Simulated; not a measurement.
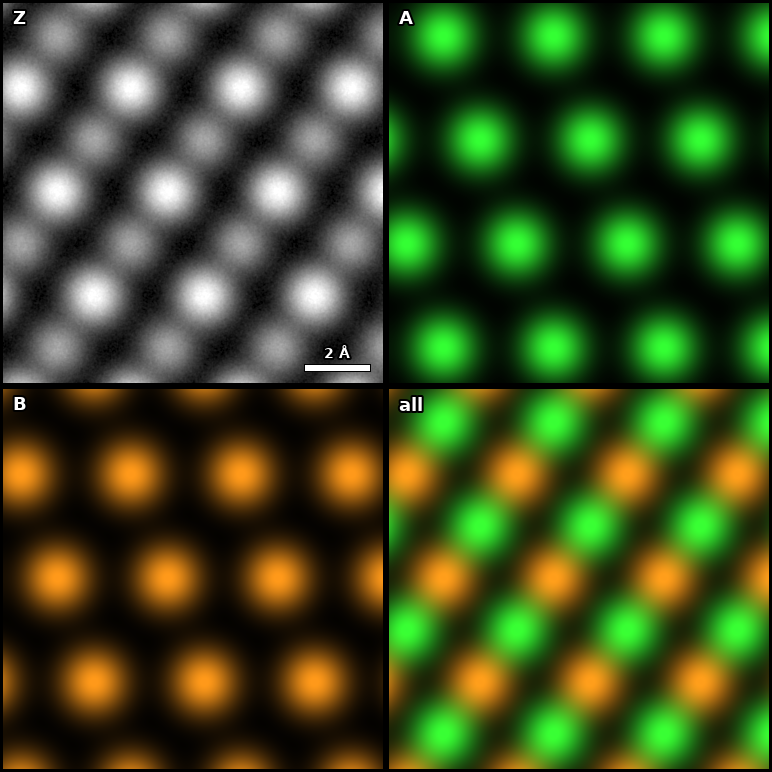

InAs (Fm-3m, No. 225) along [110]. Panel Z: The image is simulated as a sum over atoms of Z^1.7, blurred by a 1.30 Å probe (no channelling). The probe carries 25 % of its weight in a tail 2.5 times as wide. The display is stretched by a gamma of 0.65; percentages refer to the linear signal. Shot noise was added. The other panels are simulated element maps (the number of atoms of one element along the beam, blurred by 1.7 Å; each on its own scale, no channelling); the last overlays them. Atomic positions: the geometry relaxed with the program, DFT r2SCAN, scalar-relativistic, plane waves, PAW; the starting structure was generated, so it need not be a known form of this composition.

```
CELL_PARAMETERS angstrom
5.68345 0.00000 0.00000
0.00000 5.68345 0.00000
0.00000 0.00000 5.68345
ATOMIC_POSITIONS crystal
In 0.00000 0.50000 0.00000
As 0.00000 0.00000 0.00000
In 0.00000 0.00000 0.50000
As 0.00000 0.50000 0.50000
In 0.50000 0.50000 0.50000
As 0.50000 0.00000 0.50000
In 0.50000 0.00000 0.00000
As 0.50000 0.50000 0.00000
```

### Which element does each lettered map show?

A: As, B: In. The projected cell (3.48 × 3.48 Å, 109°) holds 2 columns: 1 of In and 1 of As. No column is shared by two of the mapped elements.

Run time: the r2SCAN cell relaxation behind this (2 atoms in its input) needed 3.9 min of wall time on one thread (processor not recorded). The program was a development build.
